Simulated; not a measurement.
The calculation's input:

```
crystal:
  lattice:
    - [6.35345105, 0.0, 0.0]
    - [0.0, 6.35345105, 0.0]
    - [0.0, 0.0, 6.35345105]
  atoms:
    - { symbol: Cd, position: [0.5, 0.5, 0.0] }
    - { symbol: Cd, position: [0.5, 0.0, 0.5] }
    - { symbol: Cd, position: [0.0, 0.5, 0.5] }
    - { symbol: Cd, position: [0.0, 0.0, 0.0] }
    - { symbol: S, position: [0.09419376, 0.90580624, 0.40580624] }
    - { symbol: S, position: [0.90580624, 0.40580624, 0.09419376] }
    - { symbol: S, position: [0.40580624, 0.09419376, 0.90580624] }
    - { symbol: S, position: [0.59419376, 0.59419376, 0.59419376] }
    - { symbol: S, position: [0.90580624, 0.09419376, 0.59419376] }
    - { symbol: S, position: [0.09419376, 0.59419376, 0.90580624] }
    - { symbol: S, position: [0.59419376, 0.90580624, 0.09419376] }
    - { symbol: S, position: [0.40580624, 0.40580624, 0.40580624] }
basis:
  ecutwfc: 500
kpoints:
  mp_grid: { grid: [4, 4, 4] }
hamiltonian:
  xc: r2scan
scf:
  occupations: { method: gaussian, width: 0.02 }
output:
  forces: true
  stress: true
  eigenvalues: true
  write_density: true
  write_potential: true
  elf: true
  volumetric_format: npy
relax:
  adjacent_minimum: "off"
  f_tol: 0.01
  max_steps: 80
  cell: { stress_tol: 0.05 }
```

Launched as:

```sh
dft run input.yaml --threads 1 --pin off --max-ram 2560MiB --backend cpu --events-out ev --progress --plain --runs-dir out
```

Below, planes, directions and counts refer to the conventional cell (a = 6.35 Å, b = 6.35 Å, c = 6.35 Å, α = 90.00°, β = 90.00°, γ = 90.00°).

The fields are those of the relaxed geometry.

Space group Pa-3; a structure from a database of computed crystals, not necessarily the ambient phase; started from the database_205 prototype, which need not be the ambient phase.

Theory: DFT r2SCAN, scalar-relativistic, plane waves, PAW.

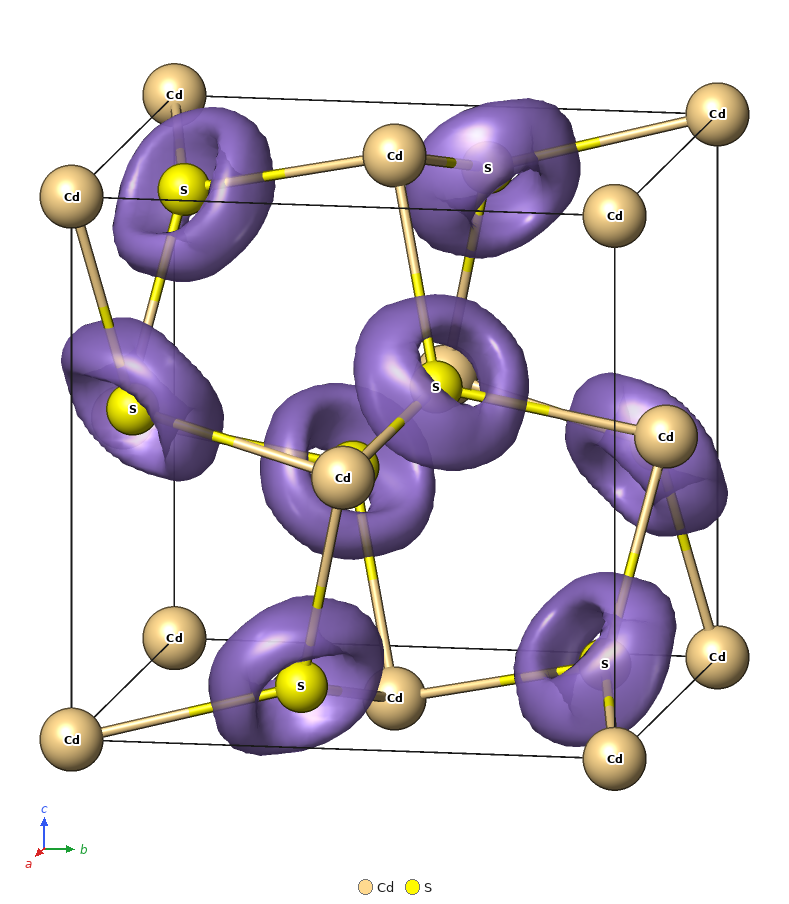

CdS2. Isosurface of the electron localisation function at 0.85 (purple), seen slightly off an axis. Only the valence region is drawn (cores and ρ < 0.01 e/Å³ removed). Sticks mark near contacts.

Question: What do the ELF domains correspond to?

Answer: At this value the surface marks out eight regions wrapped around S (the valence shell of each), counted in one cell of 12 atoms. Any copies at cell faces, edges or corners count once. Profiles from the grid: S–S (2.08 Å): the ELF peaks at about 0.80 between the atoms (a covalent bond). Cd–S (2.71 Å): the ELF peaks at about 0.95 in the valence shell of S, 0.8 Å from its nucleus, and drops to about 0.10 between the two atoms.

The r2SCAN cell relaxation behind this (12 atoms in its input) took 2.1 min of wall time on one thread of Arm Neoverse V1, with a peak memory of 1 GiB. The host was shared with other jobs. The program was a development build.
